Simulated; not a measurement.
**A series of single points on Al₃Cu**

System: Al₃Cu (P4/mmm, 4 atoms in the cell).
Method: DFT r2SCAN, scalar-relativistic, plane waves, PAW, no spin polarisation.

The 5 runs differ only in the geometry, by a strain of the cell at fixed fractional positions. Against run 3, the strain is εxx = η. The structure derives from a Materials Project entry.

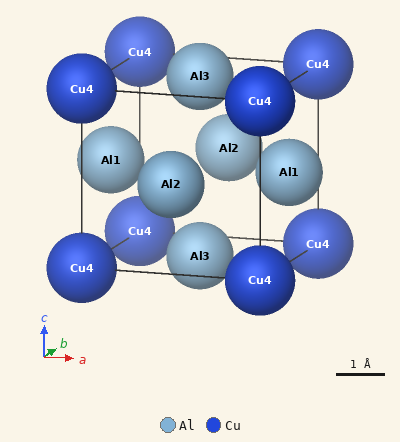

Figure 1. The structure of run 3 (spheres-only view of the cell of the calculation, seen slightly off an axis; atoms are numbered from 1 in the order of the input). An atom can appear more than once, as a periodic image.

### Input of run 3
```yaml
crystal:
  lattice:
    - [3.9863486856, 0.0, 0.0]
    - [0.0, 3.8891206689, 0.0]
    - [0.0, 0.0, 3.8891206689]
  atoms:
    - { symbol: Al, position: [0.0, 0.5, 0.5] }
    - { symbol: Al, position: [0.5, 0.0, 0.5] }
    - { symbol: Al, position: [0.5, 0.5, 0.0] }
    - { symbol: Cu, position: [0.0, 0.0, 0.0] }
basis:
  ecutwfc: 500
kpoints:
  mp_grid: { grid: [12, 12, 12] }
hamiltonian:
  xc: r2scan
scf:
  occupations: { method: gaussian, width: 0.15 }
output:
  forces: true
  stress: true
  eigenvalues: true
```

Command:
```bash
dft run input.yaml --threads 1 --pin off --max-ram 2560MiB --backend cpu --events-out ev --progress --plain --runs-dir out
```

Run 4 differs from it as follows:
```diff
-    - [3.9863486856, 0.0, 0.0]
+    - [4.1808047191, 0.0, 0.0]
```

### Results, with one run withheld

```csv
run,strain parameter η (%),"free energy per atom, from the lowest run given (meV)",pressure (GPa)
1,−12.1951,89.96,13.82
2,−9.7561,47.76,9.68
3,0.0000,0.00,−2.46
4,4.8780,?,?
5,7.3171,65.23,−7.67
```

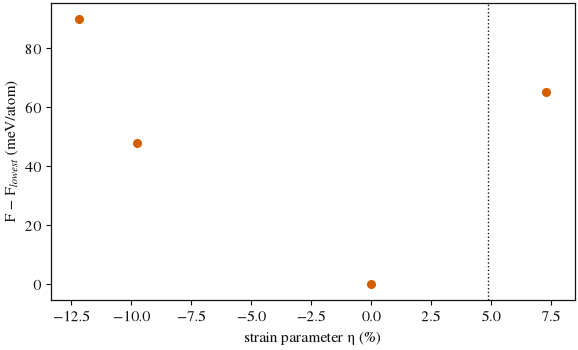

Figure 2. Free energy per atom of the runs given; the dotted line marks run 4.

What should run 4 give?

A quadratic polynomial in the coordinate, fitted to the 4 runs given, misses them by at most 2.50 meV per atom. With x = η + 3.6585, it reads F = −0.7004 − 3.2138 x + 0.84358 x² (meV per atom). At run 4 it gives 33.34 meV per atom, and the run itself gives 37.94. The fit has its minimum at η = −1.7536 %. The fit misses that run by 4.60 meV per atom.

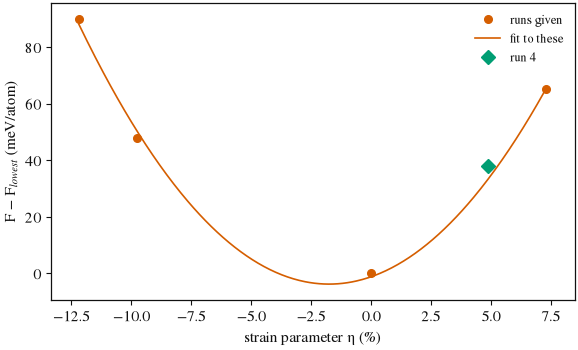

Figure 3. The fit and the withheld run.

### Output, shortened to warnings, some set-up lines, iterations and results (run 4)
```
Basis set: ecut = 500 eV, 1591 PW (Γ), exchange–correlation on 128×120×120 points (64 copies of the dense FFT grid, shifted against one another)
Symmetry: 16 space group operations
k-points: 196 of 1728
Initial density: superposition of atomic densities (neutral atoms: chi_scale 0, normalization atom), corrected by the library's trained network
[...]
SCF iter   1: F=—  HF=-8252.441352 eV  |F-HF|=—  |Δ(HF+E_count)|=         —  Δρ=2.62e-2  dr2=3.21e-1  dr2_τ=1.23e-2  ethr=1.77e-3  ⟨swp⟩=5.7  Hψ=18460  notcnv=0
SCF iter   2: F=—  HF=-8252.475633 eV  |F-HF|=—  |Δ(HF+E_count)|=   3.43e-2  Δρ=2.45e-2  dr2=2.10e-1  dr2_τ=1.71e-3  ethr=1.15e-3  ⟨swp⟩=2.1  Hψ=7503  notcnv=0  defer=32
SCF iter   3: F=—  HF=-8252.424028 eV  |F-HF|=—  |Δ(HF+E_count)|=   5.16e-2  Δρ=4.24e-3  dr2=1.65e-2  dr2_τ=2.43e-5  ethr=7.49e-4  ⟨swp⟩=2.0  Hψ=5737  notcnv=0  defer=32
SCF iter   4: F=—  HF=-8252.419928 eV  |F-HF|=—  |Δ(HF+E_count)|=   4.10e-3  Δρ=2.95e-3  dr2=3.18e-3  dr2_τ=2.54e-5  ethr=5.89e-5  ⟨swp⟩=1.8  Hψ=6019  notcnv=0  defer=31
SCF iter   5: F=—  HF=-8252.420084 eV  |F-HF|=—  |Δ(HF+E_count)|=   1.57e-4  Δρ=6.75e-4  dr2=4.62e-4  dr2_τ=1.11e-6  ethr=1.14e-5  ⟨swp⟩=2.2  Hψ=4792  notcnv=0  defer=31
SCF iter   6: F=—  HF=-8252.420012 eV  |F-HF|=—  |Δ(HF+E_count)|=   7.26e-5  Δρ=4.57e-4  dr2=1.67e-4  dr2_τ=3.43e-7  ethr=1.65e-6  ⟨swp⟩=1.0  Hψ=3496  notcnv=0  defer=31
SCF iter   7: F=—  HF=-8252.419982 eV  |F-HF|=—  |Δ(HF+E_count)|=   3.02e-5  Δρ=1.45e-4  dr2=1.54e-5  dr2_τ=4.69e-8  ethr=5.98e-7  ⟨swp⟩=1.1  Hψ=3594  notcnv=0  defer=31
SCF iter   8: F=—  HF=-8252.419975 eV  |F-HF|=—  |Δ(HF+E_count)|=   6.28e-6  Δρ=1.99e-5  dr2=3.81e-7  dr2_τ=1.81e-9  ethr=5.51e-8  ⟨swp⟩=2.2  Hψ=4872  notcnv=0  defer=31
SCF iter   9: F=-8252.419975 eV  HF=-8252.419975 eV  |F-HF|=1.03e-8  |Δ(HF+E_count)|=   1.44e-8  Δρ=5.23e-6  dr2=1.95e-8  dr2_τ=1.05e-10  ethr=3.57e-10  ⟨swp⟩=4.8  Hψ=12847  …
SCF 1 converged in 9 iterations: F = -8252.419975 eV  dr2 = 1.95e-8
SCF converged after 9 iterations
Free energy (F): -8252.419975 eV
Harris-Foulkes:  -8252.419975 eV  (|F-HF|=1.03e-8)
Internal energy: -8252.400259 eV  (E = F + TS)
E sigma→0 (E₀):  -8252.410117 eV
Entropy (-TS):   -0.019716 eV (-4.929 meV/atom)
Fermi energy:    9.338338 eV
--- Per-component energies (eV) ---
  E_band       = -491.605801
  E_kinetic    = 366.395205
  E_local      = -6119.471606  (includes V_loc(G=0)·N_el)
  E_nonlocal   = 423.191252
  E_hartree    = 2771.462855
  E_xc         = -192.639438
  E_vxc        = -216.756264  (∫ρ·V_xc dr)
  E_paw        = -3096.978926  (= ΣΔE_a)
  E_vpaw       = -500.733515  (= ΣTr[D̂ρ^β])
  E_aug_tail   = 0.000145  (compensation charges beyond the density's cutoff)
  E_vtau       = 12.856237  (kinetic-family band-sum trace: ∫τ·v_τ [+ j·A + Jᵃ·Aᵃ] dr)
  E_ewald      = -2403.878315
  E_core_change = -0.481432  (= ΣΔE_core)
  E_smearing   = -0.019716  (= −TS)
  E_closure    = -0.000000  (closes the sum)
  Σ components = -8252.419975   (vs F -8252.419975, Δ=0.00e0)
--- Forces (eV/Å), atoms counted from 1 ---
  atom   1  Al     0.00000000    -0.00000000     0.00000000
  atom   2  Al     0.00000000    -0.00000000     0.00000000
  atom   3  Al     0.00000000     0.00000000     0.00000000
  atom   4  Cu     0.00000000     0.00000000     0.00000000
  max |Σ_I F_I| component: 4.44e-31 eV/Å
--- Stress (GPa, compression-positive) ---
      -10.984441       0.000000       0.000000
        0.000000      -3.913649       0.000000
        0.000000       0.000000      -3.913649
  P = ⅓ Tr σ = -6.2706 GPa (-62.706 kbar)
```

Time and hardware: 5 timed runs behind this (r2SCAN single point; inputs of 4 atoms) took 45 to 56 s of wall time each (median 49 s), on one thread of Intel Xeon at 2.5 GHz (Skylake/Cascade Lake). The hosts were shared with other jobs. The program was a development build.
